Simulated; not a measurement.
Structure data:

```yaml
crystal:
  lattice:
    - [3.73000, 0.00000, 0.00000]
    - [0.00000, 3.73000, 0.00000]
    - [0.00000, 0.00000, 3.73000]
  atoms:
    - { symbol: Nd, position: [0.50000, 0.50000, 0.50000] }
    - { symbol: Al, position: [0.00000, 0.00000, 0.00000] }
```

Q: Give a crystallographic description of this input.

A: It has the composition NdAl. The structure has Pm-3m (No. 221) symmetry and a primitive cubic lattice. The prototype is caesium chloride (CsCl, B2) type. Cell content 1 Nd, 1 Al; Z = 1. Each Nd atom is coordinated by eight Al in a cubic arrangement at 3.23 Å. Around each Al lie eight Nd in a cubic arrangement at 3.23 Å. The bonds build a three-dimensional framework.

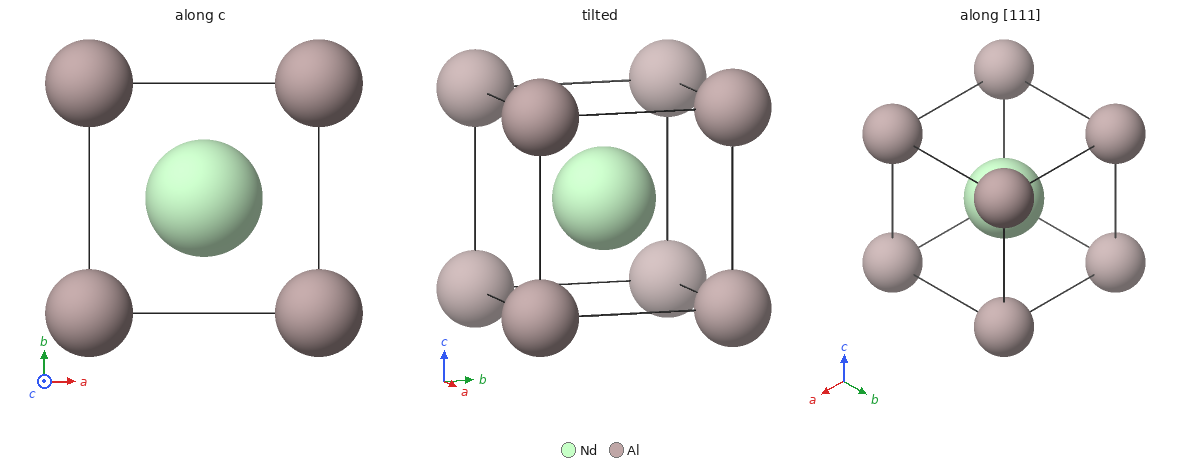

A spheres-only picture of a crystal structure, seen along the c axis, slightly off an axis and along [111]. Thin lines show the conventional unit cell, with boundary atoms drawn in all their periodic places. Colours: neodymium light green, aluminium light grey.

The structure comes from a structure as deposited in the Crystallography Open Database. Earlier steps of the study may have refined or changed the cell and positions. An electronic-structure calculation with the program was run on it.

The run behind this (2 atoms in its input) took 49 s (wall time) on 2 threads of Arm Neoverse V2, with a peak memory of 0.55 GiB. Launch command: `dft run input.yaml --threads 2 --pin off --max-ram 4096MiB --backend cpu --events-out ev --progress --plain --runs-dir out`. The host was shared, so the time is rough. The program was a development build.
